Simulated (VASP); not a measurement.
# A series of single points on InP

System: InP (2 atoms in the cell).
Method: Kohn-Sham DFT of a periodic cell, r2SCAN, VASP PAW PBE potentials, recommended, no spin polarisation (VASP 6.6.1).

The 7 runs differ only in the geometry, by an even scaling of the cell at fixed fractional positions. The structure derives from a Materials Project entry.

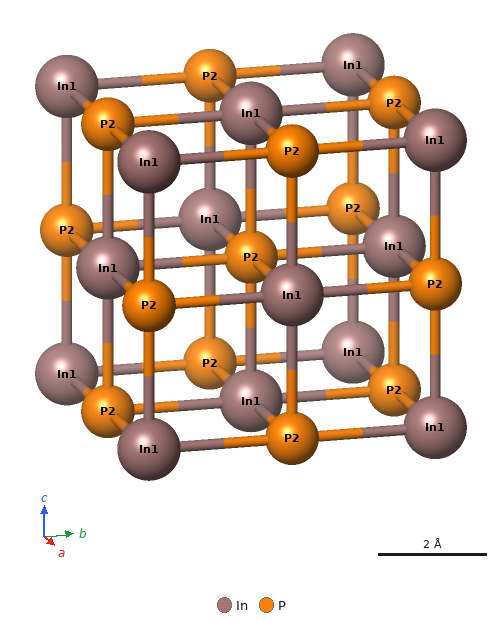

Figure 1. The structure of run 4 (ball-and-stick view of the cell 4 times as large as that of the calculation, set on its symmetry axes, seen slightly off an axis; atoms are numbered from 1 in the order of the input).

### INCAR of run 4
```
SYSTEM = InP
PREC = Accurate
ENCUT = 520
EDIFF = 1E-7
ISMEAR = -1
SIGMA = 0.05
LREAL = .False.
LASPH = .True.
NELM = 80
ALGO = Normal
ISIF = 2
LWAVE = .False.
LCHARG = .True.
METAGGA = R2SCAN
LMIXTAU = .True.
LELF = .True.
LVHAR = .True.
```

### KPOINTS of run 4
```
Automatic mesh
0
Gamma
  8 8 8
  0 0 0
```

### POSCAR of run 4
```
InP
1.0
    0.0000000000      2.7688340000      2.7688340000
    2.7688340000      0.0000000000      2.7688340000
    2.7688340000      2.7688340000      0.0000000000
In P
1 1
Direct
    0.0000000000      0.0000000000      0.0000000000
    0.5000000000      0.5000000000      0.5000000000
```

Command:
```bash
cat potpaw_PBE.64/In_d/POTCAR potpaw_PBE.64/P/POTCAR > POTCAR
mpirun -np 1 vasp_std > vasp.out
```

Lattice vectors (Å) and fractional positions of run 4:
```
   0.000000    2.768834    2.768834
   2.768834    0.000000    2.768834
   2.768834    2.768834    0.000000
In  0.000000  0.000000  0.000000
P   0.500000  0.500000  0.500000
```

Run 5 has the same physical settings and fractional positions; its lattice vectors (Å) are:
```
   0.000000    2.787171    2.787171
   2.787171    0.000000    2.787171
   2.787171    2.787171    0.000000
```

### Results, with one run withheld

| run | volume per atom (Å³) | free energy per atom, from the lowest run given (meV) | pressure (GPa) |
| --- | --- | --- | --- |
| 1 | 19.953 | 8.14 | 3.51 |
| 2 | 20.378 | 1.51 | 1.48 |
| 3 | 20.803 | 0.00 | −0.33 |
| 4 | 21.227 | 3.02 | −2.00 |
| 5 | 21.652 | ? | ? |
| 6 | 22.076 | 20.66 | −4.67 |
| 7 | 22.501 | 34.42 | −5.86 |

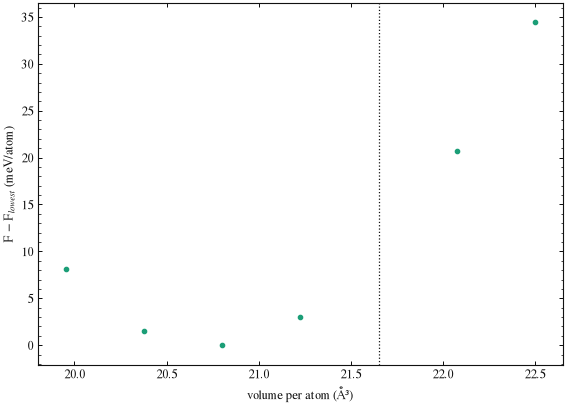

Figure 2. Free energy per atom of the runs given; the dotted line marks run 5.

Fit the runs given and predict run 5.

A cubic polynomial in V^(−2/3) (the Birch–Murnaghan form), fitted to the 6 runs given, misses them by under 0.01 meV per atom. With x = V^(−2/3) − 0.13086 Å⁻², it reads F = 1.908 − 2356.3 x + 6.9425e+05 x² + 2.4152e+06 x³ (meV per atom). At run 5 it gives 10.07 meV per atom, and the run itself gives 10.04. The slope of the fit gives a pressure −dF/dV of −3.36 GPa there, and the run prints −3.39 GPa. The fit has its minimum at 20.724 Å³ per atom, where V d²F/dV² gives 85.3 GPa: the bulk modulus at this level, since symmetry fixes the shape and the positions.

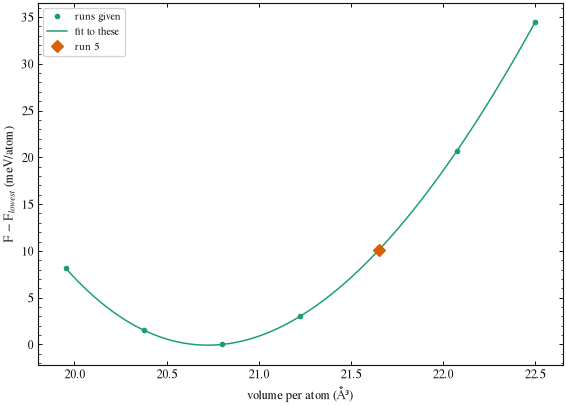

Figure 3. The fit and the withheld run.

### OSZICAR and lines of OUTCAR (run 5)
```
N       E                     dE             d eps       ncg     rms          rms(c)
DAV:   1     0.858943415258E+02    0.85894E+02   -0.87006E+03   754   0.164E+03
DAV:   2    -0.268505609976E+02   -0.11274E+03   -0.10861E+03   764   0.344E+02
DAV:   3    -0.350075784842E+02   -0.81570E+01   -0.77828E+01   999   0.934E+01
DAV:   4    -0.352205981273E+02   -0.21302E+00   -0.21256E+00   858   0.150E+01
DAV:   5    -0.352316786106E+02   -0.11080E-01   -0.11080E-01  1127   0.336E+00    0.599E+00
DAV:   6    -0.317136729113E+02    0.35180E+01   -0.23061E+00   919   0.370E+01    0.339E+00
DAV:   7    -0.316296976140E+02    0.83975E-01   -0.49815E-01   754   0.115E+01    0.210E+00
DAV:   8    -0.316765003538E+02   -0.46803E-01   -0.27533E-01   769   0.702E+00    0.123E+00
DAV:   9    -0.315766002529E+02    0.99900E-01   -0.52643E-01   759   0.862E+00    0.863E-01
DAV:  10    -0.317180511632E+02   -0.14145E+00   -0.20539E-01   754   0.491E+00    0.223E-01
DAV:  11    -0.317227832072E+02   -0.47320E-02   -0.13155E-02   979   0.136E+00    0.215E-01
DAV:  12    -0.317228173218E+02   -0.34115E-04   -0.60217E-04   814   0.260E-01    0.234E-01
DAV:  13    -0.317182280409E+02    0.45893E-02   -0.57741E-03   774   0.104E+00    0.198E-01
DAV:  14    -0.317225686940E+02   -0.43407E-02   -0.32647E-03   769   0.544E-01    0.949E-02
DAV:  15    -0.317228100112E+02   -0.24132E-03   -0.25490E-04   939   0.151E-01    0.102E-01
DAV:  16    -0.317228085459E+02    0.14653E-05   -0.12131E-05   974   0.419E-02    0.823E-02
DAV:  17    -0.317228192110E+02   -0.10665E-04   -0.62833E-05   993   0.803E-02    0.462E-02
DAV:  18    -0.317228176848E+02    0.15262E-05   -0.13229E-05   929   0.401E-02    0.181E-02
DAV:  19    -0.317228189013E+02   -0.12165E-05   -0.83482E-07   463   0.134E-02    0.137E-02
DAV:  20    -0.317228197588E+02   -0.85746E-06   -0.63425E-07   457   0.922E-03
   1 F= -.31722820E+02 E0= -.31718878E+02  d E =-.788343E-02
[... from OUTCAR:]
  free energy    TOTEN  =       -31.72281976 eV
  energy without entropy =      -31.71493633  energy(sigma->0) =      -31.71887804
 E-fermi :   6.8235     XC(G=0): -10.9075     alpha+bet :-12.9045
  free  energy   TOTEN  =       -31.7228197588 eV
  energy  without entropy=      -31.7149363283  energy(sigma->0) =      -31.71887804
```

Wall-clock times with 2 atoms in the input: r2SCAN equation of state (6 runs), 78 s to 1.8 min each; r2SCAN single point, 1.9 min. They ran on one MPI rank of Intel Xeon Platinum 8259CL (Skylake/Cascade Lake). Each time covers all that its run computed. The hosts were shared with other jobs.
